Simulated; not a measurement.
# Geometry relaxation, with input and output: BN (part 2 of 2)

BN (R3m, 2 atoms in the cell); DFT r2SCAN+D3(BJ), scalar-relativistic, plane waves, PAW, no spin polarisation; cutoff 500 eV, 12×12×12 k-mesh, Gaussian smearing of 0.02 eV. The structure derives from a Materials Project entry.

Geometry of the input (Å; fractional positions):
```
1.2511  0.7223  3.3729
-1.2511  0.7223  3.3729
0.0000  -1.4447  3.3729
B  0.9997  0.9997  0.9997
N  0.3328  0.3328  0.3328
```

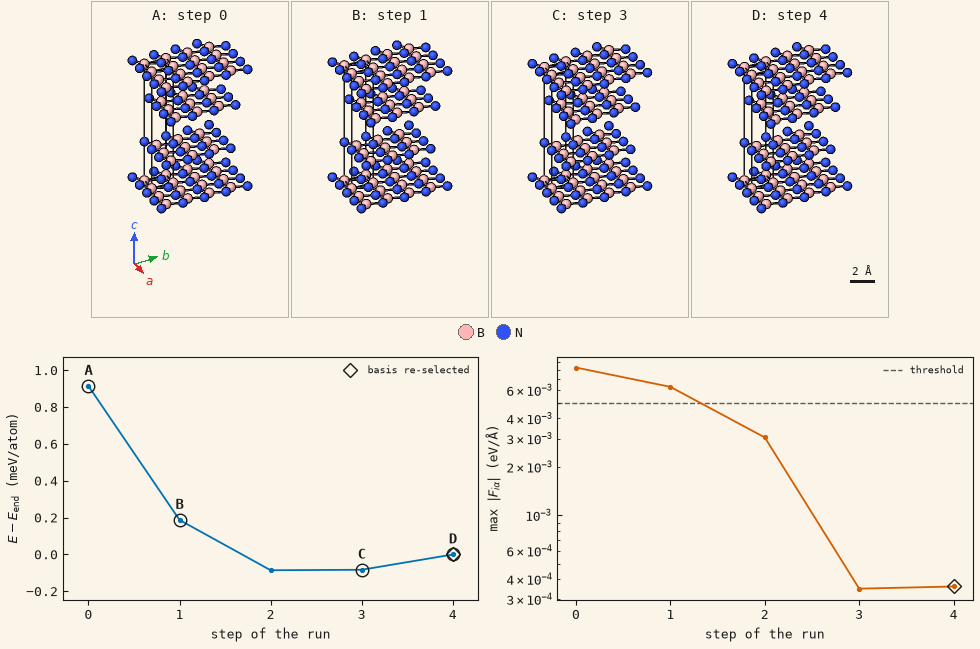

Fig. 1: Frames of the relaxation (ball-and-stick view of the cell 3 times as large as that of the calculation, set on its symmetry axes, repeated 3 × 3 × 1, with bonded neighbours outside it, seen slightly off an axis) above the curves, on which the letters mark them (the first geometry is step 0 here and step 1 in the log).

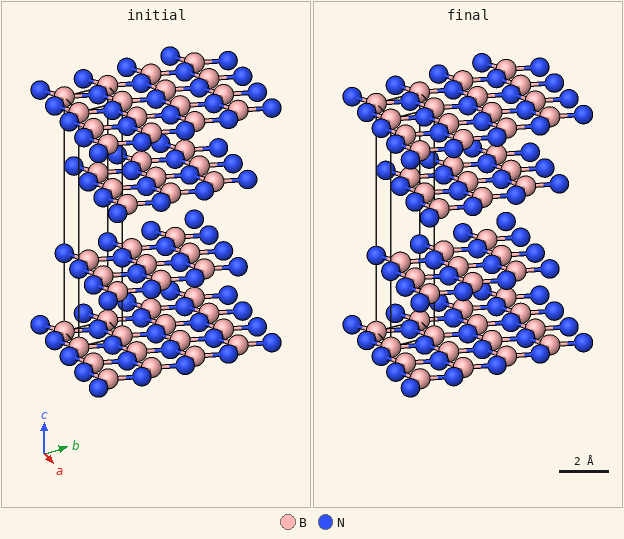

Fig. 2: Before (left) and after (right) the relaxation, at one scale (ball-and-stick view of the cell 3 times as large as that of the calculation, set on its symmetry axes, repeated 3 × 3 × 1, with bonded neighbours outside it, seen slightly off an axis). No atom moves by more than 0.005 Å relative to the cell. Cell: a = b 2.502 → 2.498 Å (−0.2 %), c 10.119 → 9.836 Å (−2.8 %). Volume −3.1 %. The space group stays R3m (No. 160). The energy falls by 1.0 meV per atom in 3 geometry steps. Largest force component: 0.0083 eV/Å at the start, 0.00036 eV/Å at the end. The pressure goes from −1.53 to 0.00 GPa. A last SCF at the same geometry on a re-selected plane-wave basis shifts the energy by +0.1 meV per atom. (Atoms are counted from 1 in the order of the input.)

```
basis re-selected at this cell: Δ(F+E_penalty+E_count) = +1.659e-4 eV, ΔP = +0.003 GPa vs the last step (what re-selecting the basis moved, of the pressure what is left beyond the Pulay correction that the steps carried, after the strain that the cell walked since its last selection, with what the two solves' SCF thresholds leave and, on support functions, any second-order correction that the steps lacked; it is no measure of the basis error at this ecutwfc). This SCF's stress stands 1.55e-2 GPa from its target on what of the cell is left free (relax.cell.stress_tol is 5.00e-2 GPa) and its largest allowed force component is 3.60e-4 eV/Å (relax.f_tol is 5.00e-3 eV/Å): within both
SCF converged after 5 iterations
Free energy (F): -544.261549 eV
Harris-Foulkes:  -544.261549 eV  (|F-HF|=1.48e-12)
Internal energy: -544.261549 eV  (E = F + TS)
E sigma→0 (E₀):  -544.261549 eV
Fermi energy:    7.003966 eV
--- Per-component energies (eV) ---
  E_band       = -22.627455
  E_kinetic    = 183.929257
  E_local      = -340.268372  (includes V_loc(G=0)·N_el)
  E_nonlocal   = 57.117164
  E_hartree    = 109.625304
  E_xc         = -91.097304
  E_vxc        = -126.317996  (∫ρ·V_xc dr)
  E_paw        = -209.864980  (= ΣΔE_a)
  E_vpaw       = -23.554433  (= ΣTr[D̂ρ^β])
  E_aug_tail   = 0.000022  (compensation charges beyond the density's cutoff)
  E_vtau       = 7.216294  (kinetic-family band-sum trace: ∫τ·v_τ [+ j·A + Jᵃ·Aᵃ] dr)
  E_ewald      = -253.514957
  E_disp       = -0.139676  (pairwise vdW)
  E_core_change = -0.048007  (= ΣΔE_core)
  E_smearing   = -0.000000  (= −TS)
  E_closure    = -0.000000  (closes the sum)
  Σ components = -544.261549   (vs F -544.261549, Δ=0.00e0)
--- Forces (eV/Å), atoms counted from 1 ---
  atom   1  B     -0.00000000    -0.00000000     0.00035870
  atom   2  N      0.00000000     0.00000000    -0.00036215
  max |Σ_I F_I| component: 3.45e-6 eV/Å
--- Stress (GPa, compression-positive) ---
        0.007181       0.000000      -0.000000
        0.000000       0.007181       0.000000
       -0.000000       0.000000      -0.015473
  P = ⅓ Tr σ = -0.0004 GPa (-0.004 kbar)
--- Band table (eV; the first three rows and the last of 189) ---
  k-point 0: bands = ["-14.1986", "0.4713", "3.3389", "3.3389", "10.3727", "17.1976", "17.1976", "19.1082"]
  k-point 1: bands = ["-14.0540", "0.6233", "2.7390", "3.0717", "10.6701", "17.1311", "17.8213", "18.5738"]
  k-point 2: bands = ["-13.6287", "1.0484", "1.2612", "2.4192", "11.4476", "16.9517", "17.2146", "19.5219"]
  k-point 188: bands = ["-13.8823", "-1.8177", "3.3148", "3.3148", "15.8829", "17.1029", "17.1029", "17.9031"]
--- Relaxed structure (4 steps of the walk, 4 accepted, 1 SCFs on fresh bases) ---
  F+E_penalty+E_count = -544.26154946 eV   max|allowed force component| = 3.604e-4 eV/Å   (the final SCF, on the basis selected at the relaxed cell)
  cell:  # Å, volume = 17.7152 Å³
    - [1.2489145767423804, 0.72106116706086, 3.2786199913221257]
    - [-1.2489145767423804, 0.72106116706086, 3.2786199913221257]
    - [3.997699773311344e-33, -1.442122334170322, 3.278619991311437]
  atoms:
    - { symbol: B, position: [0.9996790724044584, 0.9996790724044584, 0.9996790724044586] }
    - { symbol: N, position: [0.33275392759554157, 0.33275392759554157, 0.33275392759554157] }
```

Trajectory as extended XYZ (Å, eV, eV/Å), 5 frames, from step=1 to step=5
```
2
Lattice="1.2511 0.7223 3.3729 -1.2511 0.7223 3.3729 0.0000 -1.4447 3.3729" Properties=species:S:1:pos:R:3:forces:R:3 step=1 energy=-544.25972 pressure_GPa=-1.53
B     0.0000    0.0000   10.1155    0.0000   0.0000  -0.0083
N     0.0000    0.0000    3.3672    0.0000   0.0000   0.0083
2
Lattice="1.2497 0.7215 3.3263 -1.2497 0.7215 3.3263 0.0000 -1.4431 3.3263" Properties=species:S:1:pos:R:3:forces:R:3 step=2 energy=-544.26117 pressure_GPa=-0.63
B     0.0000    0.0000    9.9753    0.0000   0.0000   0.0063
N     0.0000    0.0000    3.3210    0.0000   0.0000  -0.0063
2
Lattice="1.2487 0.7210 3.2709 -1.2487 0.7210 3.2709 0.0000 -1.4419 3.2709" Properties=species:S:1:pos:R:3:forces:R:3 step=3 energy=-544.26172 pressure_GPa=0.12
B     0.0000    0.0000    9.8096    0.0000   0.0000  -0.0030
N     0.0000    0.0000    3.2650    0.0000   0.0000   0.0030
2
Lattice="1.2489 0.7211 3.2786 -1.2489 0.7211 3.2786 0.0000 -1.4421 3.2786" Properties=species:S:1:pos:R:3:forces:R:3 step=4 energy=-544.26171 pressure_GPa=-0.00
B     0.0000    0.0000    9.8327    0.0000   0.0000   0.0003
N     0.0000    0.0000    3.2729    0.0000   0.0000  -0.0003
2
Lattice="1.2489 0.7211 3.2786 -1.2489 0.7211 3.2786 0.0000 -1.4421 3.2786" Properties=species:S:1:pos:R:3:forces:R:3 step=5 energy=-544.26155 pressure_GPa=-0.00
B     0.0000    0.0000    9.8327    0.0000   0.0000   0.0004
N     0.0000    0.0000    3.2729    0.0000   0.0000  -0.0004
```

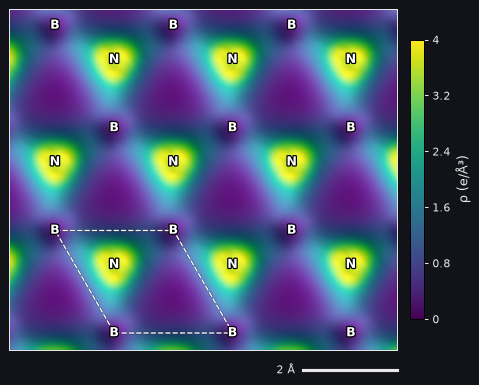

Fig. 3: Valence pseudo-density on the (001) plane of the conventional cell. Atoms in the plane: B and N. B–N (1.44 Å): ρ is about 1.9 e/Å³ halfway. Away from the nuclei the density in this plane falls to 0.14 e/Å³ at its lowest. The plotted fields are those of the smooth pseudo-waves, so they aren't physical inside the PAW spheres.

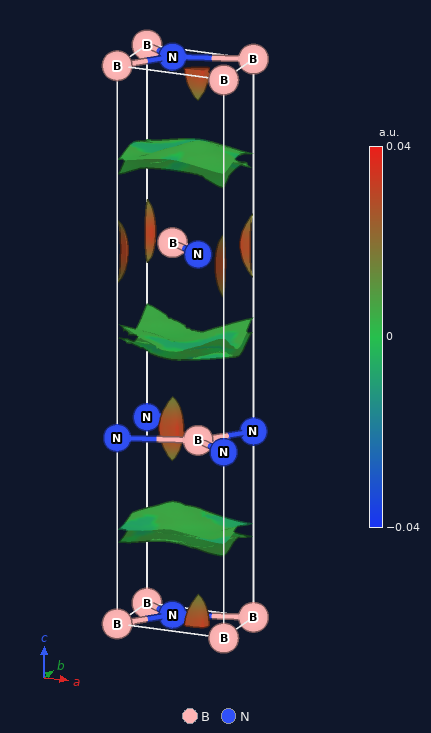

Fig. 4: Non-covalent interaction (NCI) plot: the surface where the reduced density gradient is 0.5, for densities under 0.05 a.u., coloured by sign(λ₂)ρ; seen slightly off an axis. The outline is the cell set on symmetry axes. Sheets between layers or molecules: weak, van der Waals-like contact (green) (×3)

Results in brief

- outcome: converged
- space group (tolerance 0.01 Å): R3m (160)
- electrons treated: 8
- free energy: −544.2615 eV
- Fermi energy: 7.004 eV
- gap on the k-point mesh: 4.76 eV
- pressure: 0.00 GPa
- final volume: 17.72 Å³
- largest force (length of the vector) at the end: under 0.001 eV/Å
- final cell: a = 3.582 Å, b = 3.582 Å, c = 3.582 Å, α = 40.81°, β = 40.81°, γ = 40.81°
- wall time: 31 s
- peak memory: 0.43 GiB

Notes on the run: the dispersion correction has no parameters fitted for this combination and takes those fitted for r2SCAN with other terms.

Hardware: one thread of Intel Xeon Platinum 8488C (Sapphire Rapids). The host was shared, and the program was a development build.
